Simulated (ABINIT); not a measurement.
## Geometry relaxation of TiW (part 3 of 3)

The same run, continued: TiW (Cmmm, 2 atoms in the cell); Kohn-Sham DFT of a periodic cell, LDA, JTH PAW LDA v2.0, no spin polarisation (ABINIT 10.8.3); cutoff 435.38 eV, 10×10×6 k-mesh, fermi-dirac of 0.05 eV. The structure derives from a Materials Project entry.

Geometry of the input (Å; fractional positions):
```
1.5937  -2.2546  0.0000
1.5937  2.2546  0.0000
0.0000  0.0000  4.4681
W  0.5000  0.5000  0.5000
Ti 0.0000  0.0000  0.0000
```

Log, continued
```
 ------------------------------------------------
 Atom  Sphere_radius  Integrated_density
    1        2.41189         11.81889815
    2        2.30803         10.39568940

---OUTPUT-----------------------------------------------------------------------

 Cartesian coordinates (xcart) [bohr]
  2.95312358480340E+00 -2.09445418132723E-16  4.11882570557517E+00
  0.00000000000000E+00  0.00000000000000E+00  0.00000000000000E+00
 Reduced coordinates (xred)
  5.00000000000000E-01  5.00000000000000E-01  5.00000000000000E-01
  0.00000000000000E+00  0.00000000000000E+00  0.00000000000000E+00
 Cartesian forces (fcart) [Ha/bohr]; max,rms= 0.00000E+00 0.00000E+00 (free atoms)
 -0.00000000000000E+00 -0.00000000000000E+00 -0.00000000000000E+00
 -0.00000000000000E+00 -0.00000000000000E+00 -0.00000000000000E+00
 Gradient of E wrt nuclear positions in reduced coordinates (gred)
 -0.00000000000000E+00  0.00000000000000E+00  0.00000000000000E+00
 -0.00000000000000E+00  0.00000000000000E+00  0.00000000000000E+00
 Scale of Primitive Cell (acell) [bohr]
  5.15637343457464E+00  5.15637343457464E+00  8.23765141115033E+00
 Real space primitive translations (rprimd) [bohr]
  2.95312358480340E+00 -4.22696677177205E+00  0.00000000000000E+00
  2.95312358480340E+00  4.22696677177205E+00  0.00000000000000E+00
  0.00000000000000E+00  0.00000000000000E+00  8.23765141115033E+00
 Unitary Cell Volume (ucvol) [Bohr^3]=  2.05657173062376E+02
 Angles (23,13,12)= [degrees]
  9.00000000000000E+01  9.00000000000000E+01  1.10120701708421E+02
 Lengths [Bohr]
  5.15637343457464E+00  5.15637343457464E+00  8.23765141115033E+00
 Stress tensor in cartesian coordinates (strten) [Ha/bohr^3]
 -6.40487486311403E-07  0.00000000000000E+00  0.00000000000000E+00
  0.00000000000000E+00 -1.39658942256010E-06  0.00000000000000E+00
  0.00000000000000E+00  0.00000000000000E+00  1.34427911607782E-06
 Total energy (etotal) [Ha]= -1.28068637937932E+02

 Difference of energy with previous step (new-old):
           Absolute (Ha)=-2.15109E-05
           Relative     =-1.67964E-07

--- Iteration: ( 6/60) Internal Cycle: (1/1)
--------------------------------------------------------------------------------

---SELF-CONSISTENT-FIELD CONVERGENCE--------------------------------------------

--- !BeginCycle
iteration_state: {dtset: 1, itime: 6, icycle: 1, }
solver: {iscf: 17, nstep: 100, nline: 4, wfoptalg: 10, }
tolerances: {tolvrs: 1.00E-09, }
...

     iter   Etot(hartree)      deltaE(h)  residm     nres2
 ETOT  1  -128.06864002128    -1.281E+02 3.506E-03 6.090E-04
 ETOT  2  -128.06863821831     1.803E-06 9.132E-05 8.003E-05
 ETOT  3  -128.06863887316    -6.548E-07 2.283E-05 3.386E-04
 ETOT  4  -128.06863797725     8.959E-07 5.607E-05 4.175E-07
 ETOT  5  -128.06863801328    -3.603E-08 1.749E-05 1.473E-07
 ETOT  6  -128.06863801313     1.569E-10 7.112E-05 1.232E-08
 ETOT  7  -128.06863801314    -9.493E-12 1.411E-05 1.629E-09
 ETOT  8  -128.06863801313     5.087E-12 7.481E-05 3.882E-11

 At SCF step    8       nres2   =  3.88E-11 < tolvrs=  1.00E-09 =>converged.

 Cartesian components of stress tensor (hartree/bohr^3)
  sigma(1 1)=  1.28841177E-07  sigma(3 2)=  0.00000000E+00
  sigma(2 2)= -9.02350160E-08  sigma(3 1)=  0.00000000E+00
  sigma(3 3)= -1.24079791E-08  sigma(2 1)=  0.00000000E+00

--- !ResultsGS
iteration_state: {dtset: 1, itime: 6, icycle: 1, }
comment   : Summary of ground state results
lattice_vectors:
- [  2.9534079,  -4.2280781,   0.0000000, ]
- [  2.9534079,   4.2280781,   0.0000000, ]
- [  0.0000000,   0.0000000,   8.2347097, ]
lattice_lengths: [   5.15745,    5.15745,    8.23471, ]
lattice_angles: [ 90.000,  90.000, 110.130, ] # degrees, (23, 13, 12)
lattice_volume:   2.0565758E+02
convergence: {deltae:  5.087E-12, res2:  3.882E-11, residm:  7.481E-05, diffor: null, }
etotal    :  -1.28068638E+02
entropy   :   0.00000000E+00
fermie    :   3.31278396E-01
cartesian_stress_tensor: # hartree/bohr^3
- [  1.28841177E-07,   0.00000000E+00,   0.00000000E+00, ]
- [  0.00000000E+00,  -9.02350160E-08,   0.00000000E+00, ]
- [  0.00000000E+00,   0.00000000E+00,  -1.24079791E-08, ]
pressure_GPa:  -2.5693E-04
xred      :
- [  5.0000E-01,   5.0000E-01,   5.0000E-01,  W]
- [  0.0000E+00,   0.0000E+00,   0.0000E+00, Ti]
cartesian_forces: # hartree/bohr
- [ -0.00000000E+00,  -0.00000000E+00,  -0.00000000E+00, ]
- [ -0.00000000E+00,  -0.00000000E+00,  -0.00000000E+00, ]
force_length_stats: {min:   0.00000000E+00, max:   0.00000000E+00, mean:   0.00000000E+00, }
...

 Integrated electronic density in atomic spheres:
 ------------------------------------------------
 Atom  Sphere_radius  Integrated_density
    1        2.41189         11.81891275
    2        2.30803         10.39437206

---OUTPUT-----------------------------------------------------------------------

 Cartesian coordinates (xcart) [bohr]
  2.95340787976415E+00 -2.09383726174389E-16  4.11735483409424E+00
  0.00000000000000E+00  0.00000000000000E+00  0.00000000000000E+00
 Reduced coordinates (xred)
  5.00000000000000E-01  5.00000000000000E-01  5.00000000000000E-01
  0.00000000000000E+00  0.00000000000000E+00  0.00000000000000E+00
 Cartesian forces (fcart) [Ha/bohr]; max,rms= 0.00000E+00 0.00000E+00 (free atoms)
 -0.00000000000000E+00 -0.00000000000000E+00 -0.00000000000000E+00
 -0.00000000000000E+00 -0.00000000000000E+00 -0.00000000000000E+00
 Gradient of E wrt nuclear positions in reduced coordinates (gred)
 -0.00000000000000E+00  0.00000000000000E+00  0.00000000000000E+00
 -0.00000000000000E+00  0.00000000000000E+00  0.00000000000000E+00
 Scale of Primitive Cell (acell) [bohr]
  5.15744730009756E+00  5.15744730009756E+00  8.23470966818848E+00
 Real space primitive translations (rprimd) [bohr]
  2.95340787976415E+00 -4.22807811529430E+00  0.00000000000000E+00
  2.95340787976415E+00  4.22807811529430E+00  0.00000000000000E+00
  0.00000000000000E+00  0.00000000000000E+00  8.23470966818848E+00
 Unitary Cell Volume (ucvol) [Bohr^3]=  2.05657579100253E+02
 Angles (23,13,12)= [degrees]
  9.00000000000000E+01  9.00000000000000E+01  1.10129665354494E+02
 Lengths [Bohr]
  5.15744730009756E+00  5.15744730009756E+00  8.23470966818848E+00
 Stress tensor in cartesian coordinates (strten) [Ha/bohr^3]
  1.28841177143846E-07  0.00000000000000E+00  0.00000000000000E+00
  0.00000000000000E+00 -9.02350160078558E-08  0.00000000000000E+00
  0.00000000000000E+00  0.00000000000000E+00 -1.24079790816967E-08
 Total energy (etotal) [Ha]= -1.28068638013132E+02

 Difference of energy with previous step (new-old):
           Absolute (Ha)=-7.51998E-08
           Relative     =-5.87183E-10

 At Broyd/MD step   6, gradients are converged :
  max grad (force/stress) = 1.2884E-05 < tolmxf= 5.0000E-05 ha/bohr (free atoms)

================================================================================

 ----iterations are completed or convergence reached----

 Mean square residual over all n,k,spin=   13.219E-08; max=  74.811E-06
 reduced coordinates (array xred) for    2 atoms
       0.500000000000      0.500000000000      0.500000000000
       0.000000000000      0.000000000000      0.000000000000
 rms dE/dt=  0.0000E+00; max dE/dt=  0.0000E+00; dE/dt below (all hartree)
    1       0.000000000000      0.000000000000      0.000000000000
    2       0.000000000000      0.000000000000      0.000000000000

 cartesian coordinates (angstrom) at end:
    1      1.56287614341226    -0.00000000000000     2.17881034592584
    2      0.00000000000000     0.00000000000000     0.00000000000000

 cartesian forces (hartree/bohr) at end:
    1     -0.00000000000000    -0.00000000000000    -0.00000000000000
    2     -0.00000000000000    -0.00000000000000    -0.00000000000000
 frms,max,avg= 0.0000000E+00 0.0000000E+00   0.000E+00  0.000E+00  0.000E+00 h/b

 cartesian forces (eV/Angstrom) at end:
    1     -0.00000000000000    -0.00000000000000    -0.00000000000000
    2     -0.00000000000000    -0.00000000000000    -0.00000000000000
 frms,max,avg= 0.0000000E+00 0.0000000E+00   0.000E+00  0.000E+00  0.000E+00 e/A
 length scales=  5.157447300098  5.157447300098  8.234709668188 bohr
              =  2.729203575793  2.729203575793  4.357620691852 angstroms
 Fermi (or HOMO) energy (hartree) =   0.33128   Average Vxc (hartree)=  -0.46754
 Eigenvalues (hartree) for nkpt= 124  k points:
 kpt#   1, nband= 17, wtk=  0.00167, kpt=  0.0000  0.0000  0.0000 (reduced coord)
  -2.36088   -1.71184   -1.05024   -1.03161   -1.02378   -0.84721   -0.84023   -0.83631
   0.04485    0.17452    0.25346    0.33795    0.34527    0.35871    0.40316    0.43997
   0.44543
      occupation numbers for kpt#   1
   2.00000    2.00000    2.00000    2.00000    2.00000    2.00000    2.00000    2.00000
   2.00000    2.00000    2.00000    0.05150    0.00098    0.00000    0.00000    0.00000
   0.00000
 prteigrs : prtvol=0 or 1, do not print more k-points.

--- !EnergyTerms
iteration_state     : {dtset: 1, itime: 6, icycle: 1, }
comment             : Components of total free energy in Hartree
kinetic             :  1.48141045672673E+01
hartree             :  2.04907729494035E+01
xc                  : -1.09103844078608E+01
Ewald energy        : -1.04447365129356E+02
psp_core            :  8.99589457617026E+00
local_psp           : -5.99137369100341E+01
PAW spherical_terms :  2.90290815705441E+00
internal            : -1.28067806197356E+02
'-kT*entropy'       : -8.31896380418302E-04
total_energy        : -1.28068638093736E+02
total_energy_eV     : -3.48492517716540E+03
...

--- !EnergyTermsDC
iteration_state     : {dtset: 1, itime: 6, icycle: 1, }
comment             : '"Double-counting" decomposition of free energy'
band_energy         : -1.70198036274096E+01
Ewald energy        : -1.04447365129356E+02
psp_core            :  8.99589457617026E+00
xc_dc               : -2.33904912482080E+01
PAW spherical_terms :  7.79395931205175E+00
internal            : -1.28067806116752E+02
'-kT*entropy'       : -8.31896380418302E-04
total_energy_dc     : -1.28068638013132E+02
total_energy_dc_eV  : -3.48492517497206E+03
...

--- !EnergyTermsWithPAWCore
iteration_state     : {dtset: 1, itime: 6, icycle: 1, }
comment             : 'Components of total free energy, including PAW core contributions'
Total energy        : -1.69855620133164E+04
Total energy DC     : -1.69855620132358E+04
Total energy (eV)   : -4.62200688549415E+05
Total energy DC (eV): -4.62200688547221E+05
...

 Cartesian components of stress tensor (hartree/bohr^3)
  sigma(1 1)=  1.28841177E-07  sigma(3 2)=  0.00000000E+00
  sigma(2 2)= -9.02350160E-08  sigma(3 1)=  0.00000000E+00
  sigma(3 3)= -1.24079791E-08  sigma(2 1)=  0.00000000E+00

-Cartesian components of stress tensor (GPa)         [Pressure= -2.5693E-04 GPa]
- sigma(1 1)=  3.79063830E-03  sigma(3 2)=  0.00000000E+00
- sigma(2 2)= -2.65480583E-03  sigma(3 1)=  0.00000000E+00
- sigma(3 3)= -3.65055348E-04  sigma(2 1)=  0.00000000E+00

== END DATASET(S) ==============================================================
================================================================================

 -outvars: echo values of variables after computation  --------
            acell      5.1574473001E+00  5.1574473001E+00  8.2347096682E+00 Bohr
           etotal     -1.2806863801E+02
            fcart     -0.0000000000E+00 -0.0000000000E+00 -0.0000000000E+00
                      -0.0000000000E+00 -0.0000000000E+00 -0.0000000000E+00
            rprim      5.7264916303E-01 -8.1980054653E-01  0.0000000000E+00
                       5.7264916303E-01  8.1980054653E-01  0.0000000000E+00
                       0.0000000000E+00  0.0000000000E+00  1.0000000000E+00
           strten      1.2884117714E-07 -9.0235016008E-08 -1.2407979082E-08
                       0.0000000000E+00  0.0000000000E+00  0.0000000000E+00
           xangst      1.5628761434E+00 -1.1080109615E-16  2.1788103459E+00
                       0.0000000000E+00  0.0000000000E+00  0.0000000000E+00
             xred      5.0000000000E-01  5.0000000000E-01  5.0000000000E-01
                       0.0000000000E+00  0.0000000000E+00  0.0000000000E+00
 Calculation completed.
```

Trajectory as extended XYZ (Å, eV, eV/Å), 6 frames, from step=0 to step=5
```
2
Lattice="1.5937 -2.2546 0.0000 1.5937 2.2546 0.0000 0.0000 0.0000 4.4681" Properties=species:S:1:pos:R:3:forces:R:3 step=0 energy=-3484.86997
W     1.5937    0.0000    2.2341    0.0000   0.0000   0.0000
Ti    0.0000    0.0000    0.0000    0.0000   0.0000   0.0000
2
Lattice="1.5768 -2.2327 0.0000 1.5768 2.2327 0.0000 0.0000 0.0000 4.4197" Properties=species:S:1:pos:R:3:forces:R:3 step=1 energy=-3484.91522
W     1.5768    0.0000    2.2099    0.0000   0.0000   0.0000
Ti    0.0000    0.0000    0.0000    0.0000   0.0000   0.0000
2
Lattice="1.5646 -2.2221 0.0000 1.5646 2.2221 0.0000 0.0000 0.0000 4.3802" Properties=species:S:1:pos:R:3:forces:R:3 step=2 energy=-3484.92420
W     1.5646    0.0000    2.1901    0.0000   0.0000   0.0000
Ti    0.0000    0.0000    0.0000    0.0000   0.0000   0.0000
2
Lattice="1.5643 -2.2256 0.0000 1.5643 2.2256 0.0000 0.0000 0.0000 4.3762" Properties=species:S:1:pos:R:3:forces:R:3 step=3 energy=-3484.92459
W     1.5643    0.0000    2.1881    0.0000   0.0000   0.0000
Ti    0.0000    0.0000    0.0000    0.0000   0.0000   0.0000
2
Lattice="1.5627 -2.2368 0.0000 1.5627 2.2368 0.0000 0.0000 0.0000 4.3592" Properties=species:S:1:pos:R:3:forces:R:3 step=4 energy=-3484.92517
W     1.5627    0.0000    2.1796    0.0000   0.0000   0.0000
Ti    0.0000    0.0000    0.0000    0.0000   0.0000   0.0000
2
Lattice="1.5629 -2.2374 0.0000 1.5629 2.2374 0.0000 0.0000 0.0000 4.3576" Properties=species:S:1:pos:R:3:forces:R:3 step=5 energy=-3484.92517
W     1.5629    0.0000    2.1788    0.0000   0.0000   0.0000
Ti    0.0000    0.0000    0.0000    0.0000   0.0000   0.0000
```

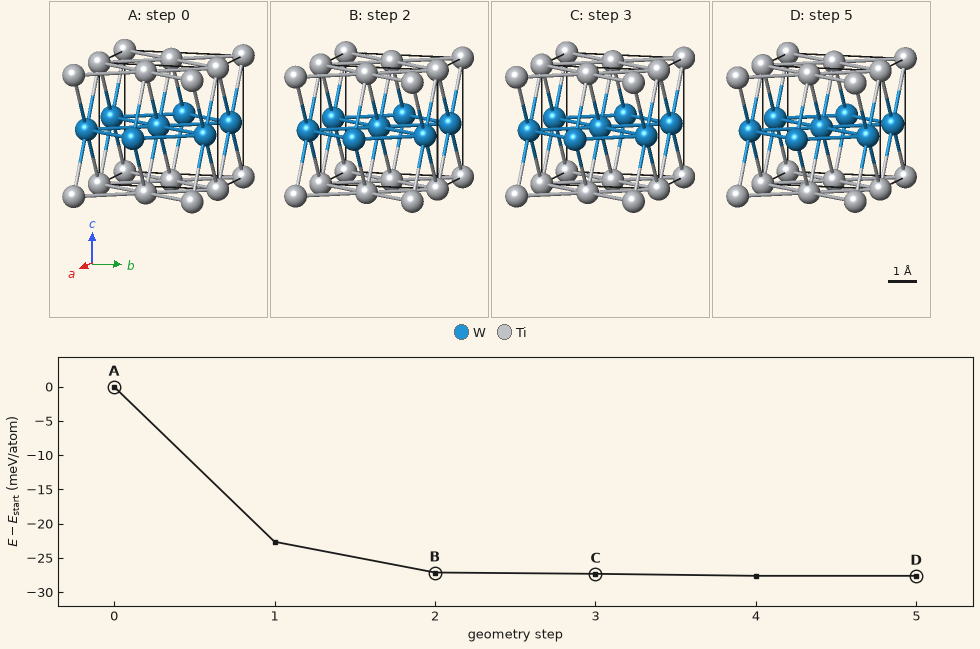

*Frames of the relaxation (ball-and-stick view of the cell 2 times as large as that of the calculation, set on its symmetry axes, repeated 2 × 1 × 1, seen slightly off an axis) above the curves, on which the letters mark them (steps are counted from 0).*

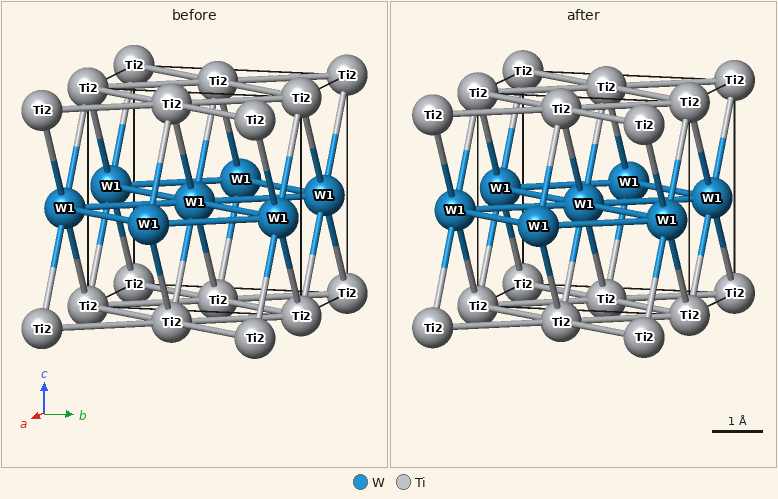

*Before (left) and after (right) the relaxation, at one scale (ball-and-stick view of the cell 2 times as large as that of the calculation, set on its symmetry axes, repeated 2 × 1 × 1, seen slightly off an axis).*

The energy falls by 27.6 meV per atom in 5 geometry steps. All forces vanish by symmetry, so only the cell relaxes. No atom moves by more than 0.005 Å relative to the cell. The volume changes by −5.1 %, with a 3.187 → 3.126 Å (−1.9 %), b 4.509 → 4.475 Å (−0.8 %), c 4.468 → 4.358 Å (−2.5 %). Among the contacts that change: W1–Ti2 2.744 → 2.681 Å, Ti2–Ti2 2.761 → 2.729 Å, W1–W1 2.761 → 2.729 Å. The space group stays Cmmm (No. 65). (Atoms are counted from 1 in the order of the input.)

Cost: the LDA cell relaxation behind this (2 atoms in its input) took 5.2 min of wall time on one thread of Arm Neoverse V1. The command was `abinit run.abi > log 2>&1`. The host was shared, so the time is rough.
